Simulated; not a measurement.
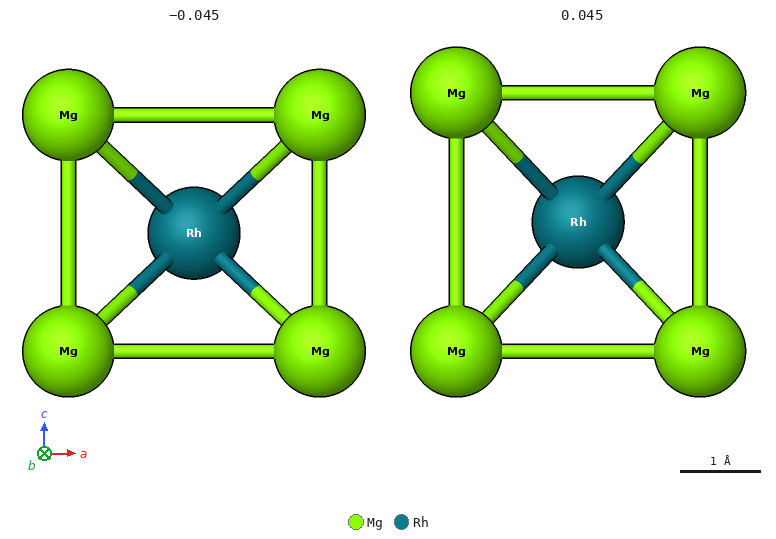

Crystalline MgRh (set up in Pm-3m), under uniaxial strain along c (a, b relaxed, atoms fixed by symmetry), with energies (extrapolated to zero smearing) counted from the relaxed crystal, which is the row at zero. The picture shows the first and the last member. The picture is a ball-and-stick view of the cell of the calculation, seen along the b axis.

Computed with an electronic-structure code: DFT PBE, scalar-relativistic, plane waves, PAW. Settings: plane-wave cutoff 420 eV; k-point mesh 14 × 14 × 14; occupations gaussian; smearing width 0.1 eV; no spin polarisation; force threshold 0.008 eV/Å.

```csv
strain,energy (meV/atom),a (Å),c (Å)
−0.045,12.27,3.171,2.982
−0.03,?,?,?
−0.015,1.23,3.139,3.075
0.0,0.00,3.122,3.122
0.015,1.13,3.106,3.169
0.03,4.20,3.090,3.216
0.045,8.93,3.074,3.263
```

Question: Estimate the missing row from the others, and compare with the calculation.

Answer: A parabola through three neighbouring rows (−0.045, −0.015, 0.0) gives, with Lagrange weights, (0.3333)(12.27) + (1.0000)(1.23) + (−0.3333)(0.00) = 5.32 meV/atom. The calculation gives 5.18 meV/atom (a = 3.155 Å, c = 3.029 Å). The estimate is 0.14 meV/atom too high. From the first member to the last: Rh–Rh 2.982 → 3.263 Å, Mg–Mg 2.982 → 3.263 Å, Mg–Mg 3.171 → 3.074 Å.

The whole series:

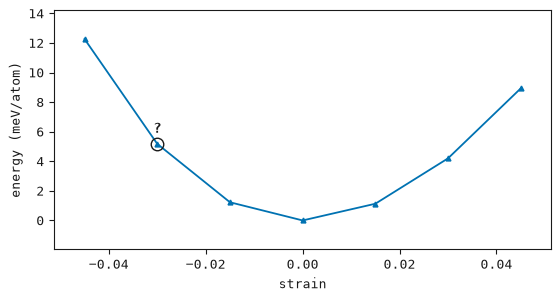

Wall times with 2 atoms in the input, where recorded: PBE single point, 1.8 s; PBE cell relaxation (6 runs), 15 to 21 s each. They ran on one thread (processor not recorded). Each time covers all that its run computed. The program was a development build.
